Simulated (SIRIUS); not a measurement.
# In$_{2}$Au: 7 runs along one coordinate

System: In$_{2}$Au (Fm-3m, 3 atoms in the cell).
Method: Kohn-Sham DFT of a periodic cell, PBEsol, dojo-sr-pbesol-0.4.1-standard, no spin polarisation (SIRIUS 7.12.0).

The 7 runs differ only in the geometry, by an even scaling of the cell at fixed fractional positions. The structure derives from an entry of the Crystallography Open Database.

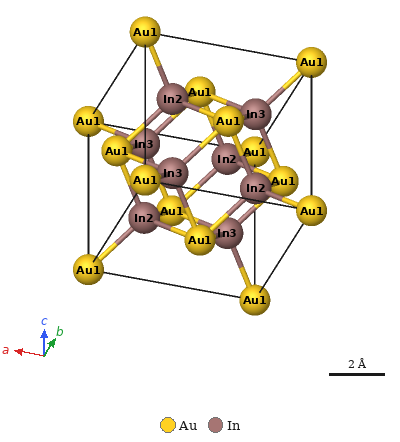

Figure 1. The structure of run 4 (ball-and-stick view of the cell 4 times as large as that of the calculation, set on its symmetry axes, seen at an oblique angle; atoms are numbered from 1 in the order of the input). An atom can appear more than once, as a periodic image.

## Input of run 4
```
{
  "control": {
    "processing_unit": "cpu",
    "verbosity": 2,
    "num_bands_to_print": 32,
    "print_forces": true,
    "print_stress": true
  },
  "parameters": {
    "electronic_structure_method": "pseudopotential",
    "xc_functionals": ["XC_GGA_X_PBE_SOL", "XC_GGA_C_PBE_SOL"],
    "gk_cutoff": 8.8,
    "pw_cutoff": 17.6,
    "ngridk": [7, 7, 7],
    "shiftk": [0, 0, 0],
    "smearing": "fermi_dirac",
    "smearing_width": 0.0018374661,
    "num_bands": 32,
    "num_mag_dims": 0,
    "num_dft_iter": 100,
    "energy_tol": 1e-08,
    "density_tol": 1e-06
  },
  "iterative_solver": {
    "type": "davidson",
    "min_tolerance": 1e-10
  },
  "mixer": {
    "type": "anderson",
    "beta": 0.7,
    "max_history": 8
  },
  "settings": {
    "tol_ne": 1e-10,
    "pseudo_grid_cutoff": 6.5
  },
  "unit_cell": {
    "lattice_vectors": [
      [0.0, 6.143499631158, 6.143499631158],
      [6.143499631158, 0.0, 6.143499631158],
      [6.143499631158, 6.143499631158, 0.0]
    ],
    "atom_coordinate_units": "lattice",
    "atom_types": ["Au", "In"],
    "atom_files": {
      "In": "In.json",
      "Au": "Au.json"
    },
    "atoms": {
      "Au": [
        [0.0, 0.0, 0.0]
      ],
      "In": [
        [0.75, 0.75, 0.75],
        [0.25, 0.25, 0.25]
      ]
    }
  }
}
```

Command:
```bash
upf_to_json In.upf
upf_to_json Au.upf
OMP_NUM_THREADS=4 sirius.scf --input=sirius.json --output=out.json --task=0
```

Lattice vectors (Å) and fractional positions of run 4:
```
   0.000000    3.251000    3.251000
   3.251000    0.000000    3.251000
   3.251000    3.251000    0.000000
Au  0.000000  0.000000  0.000000
In  0.750000  0.750000  0.750000
In  0.250000  0.250000  0.250000
```

Run 2 differs from it as follows:
```diff
-      [0.0, 6.143499631158, 6.143499631158],
-      [6.143499631158, 0.0, 6.143499631158],
-      [6.143499631158, 6.143499631158, 0.0]
+      [0.0, 6.06046918768, 6.06046918768],
+      [6.06046918768, 0.0, 6.06046918768],
+      [6.06046918768, 6.06046918768, 0.0]
```

## Results, with one run withheld

| run | volume per atom (Å³) | free energy per atom, from the lowest run given (meV) | pressure (GPa) |
| --- | --- | --- | --- |
| 1 | 21.532 | 38.81 | 7.11 |
| 2 | 21.990 | ? | ? |
| 3 | 22.448 | 9.78 | 3.19 |
| 4 | 22.907 | 2.88 | 1.65 |
| 5 | 23.365 | 0.00 | 0.36 |
| 6 | 23.823 | 0.65 | −0.82 |
| 7 | 24.281 | 4.55 | −1.92 |

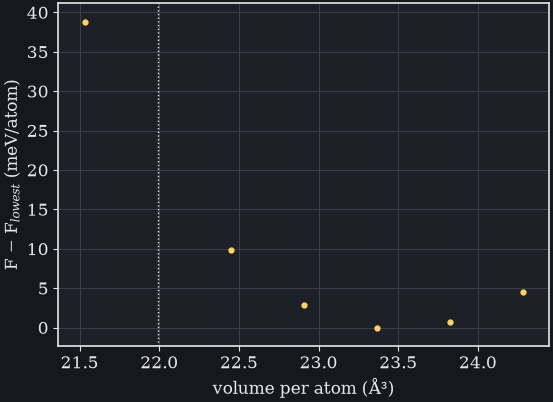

Figure 2. Free energy per atom of the runs given; the dotted line marks run 2.

Fit the runs given and predict run 2.

A cubic polynomial in V^(−2/3) (the Birch–Murnaghan form), fitted to the 6 runs given, misses them by at most 0.06 meV per atom. With x = V^(−2/3) − 0.12354 Å⁻², it reads F = 1.6837 + 2277.3 x + 7.1623e+05 x² + 6.8292e+06 x³ (meV per atom). At run 2 it gives 21.57 meV per atom, and the run itself gives 21.50. The slope of the fit gives a pressure −dF/dV of 5.02 GPa there, and the run prints 5.02 GPa. The fit has its minimum at 23.492 Å³ per atom, where V d²F/dV² gives 61.5 GPa: the bulk modulus at this level, since symmetry fixes the shape and the positions.

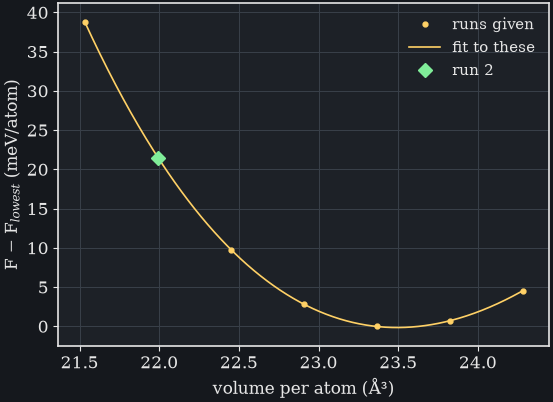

Figure 3. The fit and the withheld run.

## Some lines of the output (run 2)
```
[...]
[find] Efermi                         :       0.50866226
[find] Total energy                   :    -280.04203436 (Ha),    -560.08406872 (Ry)
[find] Free energy (E-TS)             :    -280.04243065 (Ha),    -560.08486131 (Ry)
[find] Efermi                         :       0.50866222
[find] Total energy                   :    -280.04203436 (Ha),    -560.08406873 (Ry)
[find] Free energy (E-TS)             :    -280.04243066 (Ha),    -560.08486132 (Ry)
[find] Efermi                         :       0.50866224
[find] Total energy                   :    -280.04203437 (Ha),    -560.08406874 (Ry)
[find] Free energy (E-TS)             :    -280.04243067 (Ha),    -560.08486133 (Ry)
[find] Efermi                         :       0.50866229
[find] Efermi                         :       0.50866232
[find] Free energy (E-TS)             :    -280.04243067 (Ha),    -560.08486134 (Ry)
[find] Efermi                         :       0.50866234
[find] Efermi                         :       0.50866235
```

Notes: Spin–orbit coupling is left out, which matters for Au.

Timing: 7 timed runs behind this (PBEsol single point; inputs of 3 atoms) needed 21 to 27 s of wall time each (median 23 s), on 4 threads of Intel Xeon 6975P-C (Granite Rapids). The hosts were shared with other jobs, which can slow a run.
